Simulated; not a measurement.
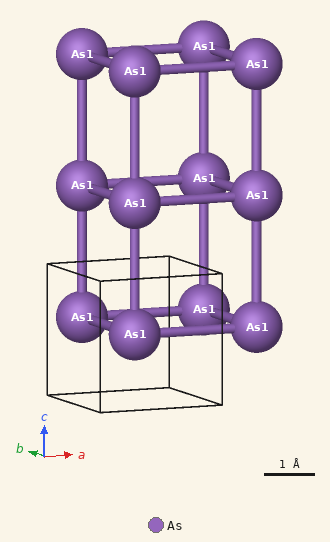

Figure 1. The input geometry of run 1 (ball-and-stick view of the cell of the calculation, repeated 2 × 2 × 3, seen slightly off an axis; atoms are numbered from 1 in the order of the input). Near neighbours in the crystal (not all of them lie inside the picture): As has 6 As at 2.70 Å.

# What a change does: single-point calculation on As

System: As (Pm-3m, 1 atom in the cell).
Method of run 1: DFT PBEsol, scalar-relativistic, plane waves, PAW, no spin polarisation.

The structure derives from a Materials Project entry. Text and figures count atoms from 1; the logs count them from 0 in places.

## Input file, run 1
```yaml
crystal:
  lattice:
    - [2.7036817444, 0.0, 0.0]
    - [0.0, 2.7036817444, 0.0]
    - [0.0, 0.0, 2.7036817444]
  atoms:
    - { symbol: As, position: [0.5, 0.5, 0.5] }
basis:
  ecutwfc: 420
kpoints:
  mp_grid: { grid: [20, 20, 20] }
hamiltonian:
  xc: pbesol
scf:
  occupations: { method: gaussian, width: 0.15 }
output:
  forces: true
  stress: true
  eigenvalues: true
```

Launched with:
```bash
dft run input.yaml --threads 1 --pin off --max-ram 1228MiB --backend cpu --events-out ev --progress --plain --runs-dir out
```

Hardware: 1 thread of an x86-64 CPU, shared host.

## Output, shortened to warnings, some set-up lines, iterations and results (run 1)
```
Basis set: ecut = 420 eV, 389 PW (Γ), exchange–correlation on 40×40×40 points (8 copies of the dense FFT grid, shifted against one another)
Symmetry: 48 space group operations
k-points: 286 of 8000
Initial density: superposition of atomic densities (neutral atoms: chi_scale 0, normalization atom), corrected by the library's trained network
[...]
SCF iter   1: F=—  HF=-4812.948022 eV  |F-HF|=—  |Δ(HF+E_count)|=         —  Δρ=9.82e-4  dr2=6.83e-5  ethr=1.77e-3  ⟨swp⟩=5.1  Hψ=20508  notcnv=0
SCF iter   2: F=—  HF=-4812.947707 eV  |F-HF|=—  |Δ(HF+E_count)|=   3.15e-4  Δρ=5.55e-4  dr2=2.90e-5  ethr=4.56e-7  ⟨swp⟩=2.0  Hψ=7880  notcnv=0
SCF iter   3: F=—  HF=-4812.947734 eV  |F-HF|=—  |Δ(HF+E_count)|=   2.67e-5  Δρ=2.19e-4  dr2=4.82e-6  ethr=1.93e-7  ⟨swp⟩=2.1  Hψ=5395  notcnv=0
SCF iter   4: F=—  HF=-4812.947740 eV  |F-HF|=—  |Δ(HF+E_count)|=   5.99e-6  Δρ=4.32e-5  dr2=4.47e-7  ethr=3.21e-8  ⟨swp⟩=2.0  Hψ=5414  notcnv=0
SCF iter   5: F=-4812.947739 eV  HF=-4812.947739 eV  |F-HF|=6.57e-8  |Δ(HF+E_count)|=   4.41e-7  Δρ=1.11e-5  dr2=2.90e-8  ethr=2.98e-9  ⟨swp⟩=2.0  Hψ=5453  notcnv=0
SCF iter   6: F=-4812.947739 eV  HF=-4812.947739 eV  |F-HF|=2.55e-11  |Δ(HF+E_count)|=   3.27e-8  Δρ=5.31e-7  dr2=3.42e-11  ethr=1.93e-10  ⟨swp⟩=2.9  Hψ=13218  notcnv=0
SCF 1 converged in 6 iterations: F = -4812.947739 eV  dr2 = 3.42e-11
SCF converged after 6 iterations
Free energy (F): -4812.947739 eV
Harris-Foulkes:  -4812.947739 eV  (|F-HF|=2.55e-11)
Internal energy: -4812.942879 eV  (E = F + TS)
E sigma→0 (E₀):  -4812.945309 eV
Entropy (-TS):   -0.004860 eV (-4.860 meV/atom)
Fermi energy:    11.622993 eV
--- Per-component energies (eV) ---
  E_band       = -216.945871
  E_kinetic    = 102.704770
  E_local      = -1550.097474  (includes V_loc(G=0)·N_el)
  E_nonlocal   = -668.291317
  E_hartree    = 873.236808
  E_xc         = -78.848413
  E_vxc        = -79.422460  (∫ρ·V_xc dr)
  E_paw        = -1792.595273  (= ΣΔE_a)
  E_vpaw       = 231.686757  (= ΣTr[D̂ρ^β])
  E_aug_tail   = 0.000007  (compensation charges beyond the density's cutoff)
  E_ewald      = -1700.018415
  E_core_change = 0.966429  (= ΣΔE_core)
  E_smearing   = -0.004860  (= −TS)
  E_closure    = -0.000000  (closes the sum)
  Σ components = -4812.947739   (vs F -4812.947739, Δ=0.00e0)
--- Forces (eV/Å), atoms counted from 1 ---
  atom   1  As     0.00000000    -0.00000000     0.00000000
  max |Σ_I F_I| component: 2.63e-31 eV/Å
--- Stress (GPa, compression-positive) ---
       -1.342701       0.000000       0.000000
        0.000000      -1.342701       0.000000
        0.000000       0.000000      -1.342701
  P = ⅓ Tr σ = -1.3427 GPa (-13.427 kbar)
```

The input of run 2 differs as follows (lines with − go, lines with + come):
```diff
-  mp_grid: { grid: [20, 20, 20] }
+  mp_grid: { grid: [18, 18, 18] }
```

How does run 2 compare with run 1?

The free energy of run 2 is 1.5 meV per atom higher, which measures how much it depends on this numerical setting. The pressure goes from −1.34 to −1.14 GPa. The number of SCF iterations is the same. The irreducible k-points go from 286 to 220.

## Output, shortened to warnings, some set-up lines, iterations and results (run 2)
```
Basis set: ecut = 420 eV, 389 PW (Γ), exchange–correlation on 40×40×40 points (8 copies of the dense FFT grid, shifted against one another)
Symmetry: 48 space group operations
k-points: 220 of 5832
Initial density: superposition of atomic densities (neutral atoms: chi_scale 0, normalization atom), corrected by the library's trained network
[...]
SCF iter   1: F=—  HF=-4812.946528 eV  |F-HF|=—  |Δ(HF+E_count)|=         —  Δρ=1.09e-3  dr2=8.05e-5  ethr=1.77e-3  ⟨swp⟩=5.1  Hψ=15769  notcnv=0
SCF iter   2: F=—  HF=-4812.946224 eV  |F-HF|=—  |Δ(HF+E_count)|=   3.03e-4  Δρ=6.10e-4  dr2=3.26e-5  ethr=5.37e-7  ⟨swp⟩=2.0  Hψ=6057  notcnv=0
SCF iter   3: F=—  HF=-4812.946253 eV  |F-HF|=—  |Δ(HF+E_count)|=   2.89e-5  Δρ=2.33e-4  dr2=5.36e-6  ethr=2.17e-7  ⟨swp⟩=2.0  Hψ=4014  notcnv=0
SCF iter   4: F=—  HF=-4812.946260 eV  |F-HF|=—  |Δ(HF+E_count)|=   6.14e-6  Δρ=4.08e-5  dr2=4.07e-7  ethr=3.57e-8  ⟨swp⟩=2.0  Hψ=4114  notcnv=0
SCF iter   5: F=-4812.946259 eV  HF=-4812.946259 eV  |F-HF|=9.22e-8  |Δ(HF+E_count)|=   4.59e-7  Δρ=1.29e-5  dr2=3.94e-8  ethr=2.71e-9  ⟨swp⟩=2.0  Hψ=4199  notcnv=0
SCF iter   6: F=-4812.946259 eV  HF=-4812.946259 eV  |F-HF|=1.64e-11  |Δ(HF+E_count)|=   4.59e-8  Δρ=7.12e-7  dr2=7.82e-11  ethr=2.62e-10  ⟨swp⟩=2.8  Hψ=10288  notcnv=0
SCF 1 converged in 6 iterations: F = -4812.946259 eV  dr2 = 7.82e-11
SCF converged after 6 iterations
Free energy (F): -4812.946259 eV
Harris-Foulkes:  -4812.946259 eV  (|F-HF|=1.64e-11)
Internal energy: -4812.941478 eV  (E = F + TS)
E sigma→0 (E₀):  -4812.943869 eV
Entropy (-TS):   -0.004781 eV (-4.781 meV/atom)
Fermi energy:    11.624921 eV
--- Per-component energies (eV) ---
  E_band       = -216.897410
  E_kinetic    = 102.722772
  E_local      = -1550.142233  (includes V_loc(G=0)·N_el)
  E_nonlocal   = -668.306664
  E_hartree    = 873.267659
  E_xc         = -78.862889
  E_vxc        = -79.439196  (∫ρ·V_xc dr)
  E_paw        = -1792.568143  (= ΣΔE_a)
  E_vpaw       = 231.732174  (= ΣTr[D̂ρ^β])
  E_aug_tail   = 0.000007  (compensation charges beyond the density's cutoff)
  E_ewald      = -1700.018415
  E_core_change = 0.966429  (= ΣΔE_core)
  E_smearing   = -0.004781  (= −TS)
  E_closure    = -0.000000  (closes the sum)
  Σ components = -4812.946259   (vs F -4812.946259, Δ=0.00e0)
--- Forces (eV/Å), atoms counted from 1 ---
  atom   1  As     0.00000000    -0.00000000     0.00000000
  max |Σ_I F_I| component: 6.41e-31 eV/Å
--- Stress (GPa, compression-positive) ---
       -1.136040      -0.000000       0.000000
       -0.000000      -1.136040       0.000000
        0.000000       0.000000      -1.136040
  P = ⅓ Tr σ = -1.1360 GPa (-11.360 kbar)
```

## The two runs side by side

```csv
quantity,run 1,run 2
outcome,converged,converged
free energy per atom (eV),−4812.9477,−4812.9463
"energy per atom, smearing taken to zero (eV)",−4812.9453,−4812.9439
gap on the mesh (eV),0.00,0.00
pressure (GPa),−1.34,−1.14
largest force (eV/Å),0.000,0.000
SCF iterations,6,6
irreducible k-points,286,220
plane waves at Γ,389,389
wall time (shared host),4.9 s,3.9 s
```
